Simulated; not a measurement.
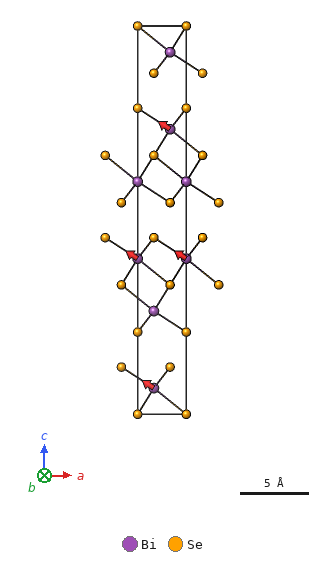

Energy scan for crystalline Bi2Se3 (R-3m), in which Bi1 (one in each cell of 5 atoms) is moved towards the nearest copy of atom 5 (Se) at 2.851 Å, all else fixed. The picture shows the reference cell. The red arrows give the direction of positive displacement. Style: ball-and-stick. Shown: the conventional cell (3 times the calculation's cell), along the b axis. Lengths and directions refer to the drawn axes.

The calculation used DFT PBE, scalar-relativistic, plane waves, PAW. (plane-wave cutoff 420 eV; k-point mesh 12 × 12 × 12; occupations gaussian; smearing width 0.03 eV; no spin polarisation). Energies (free energies at the smearing named) are counted from the cell as listed in its source, which wasn't relaxed.

Input file:
```yaml
crystal:
  lattice:
    - [2.0714992968, 1.1959806766, 9.54533]
    - [-2.0714992968, 1.1959806766, 9.54533]
    - [0.0, -2.3919613533, 9.54533]
  atoms:
    - { symbol: Bi, position: [0.4008, 0.4008, 0.4008] }
    - { symbol: Bi, position: [0.5992, 0.5992, 0.5992] }
    - { symbol: Se, position: [0.0, 0.0, 0.0] }
    - { symbol: Se, position: [0.2117, 0.2117, 0.2117] }
    - { symbol: Se, position: [0.7883, 0.7883, 0.7883] }
basis:
  ecutwfc: 420
kpoints:
  mp_grid: { grid: [12, 12, 12] }
hamiltonian:
  xc: pbe
scf:
  occupations: { method: gaussian, width: 0.03 }
output:
  forces: true
  stress: true
  eigenvalues: true
```

Command:
```bash
dft run input.yaml --threads 2 --pin off --max-ram 5120MiB --backend cpu --events-out ev --progress --plain --runs-dir out
```

### Predict the energy profile (the displacement: −0.60, −0.48, −0.36, −0.24, −0.12, 0.00, 0.24, 0.36, 0.48, 0.60 Å).

```
displacement (Å)  ΔE (meV/cell)
           −0.60            911
           −0.48            520
           −0.36            267
           −0.24            109
           −0.12             23
            0.00              0
            0.24            183
            0.36            442
            0.48            881
            0.60           1590
```

Of the computed points the lowest is at the displacement 0.00 Å, 0 meV/cell. The end points stand at 911 meV/cell (−0.60 Å) and 1590 meV/cell (0.60 Å). The curvature at zero is about 5.1 eV/Å². The well is lopsided: at ±0.60 Å the energy is 1.7 times higher on the positive side. At the highest point the shortest interatomic distance is 2.25 Å, against 2.85 Å in the reference. The distortion takes the space group from R-3m to Cm.

As a plot:

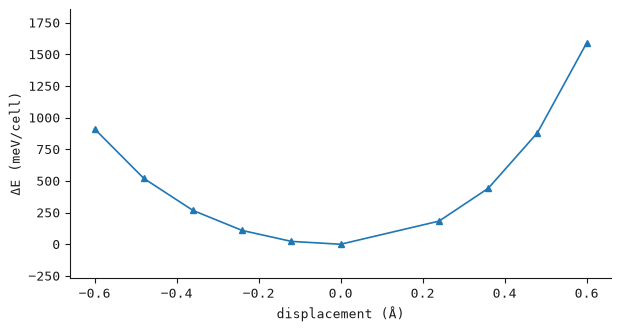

Cost: 10 of the runs behind this (PBE single point; inputs of 5 atoms) took 33 to 62 s of wall time each (median 34 s), on 2 threads of AMD EPYC 9R45 (Zen 5) or Intel Xeon at 2.5 GHz (Skylake/Cascade Lake). The hosts were shared, and the program was a development build.
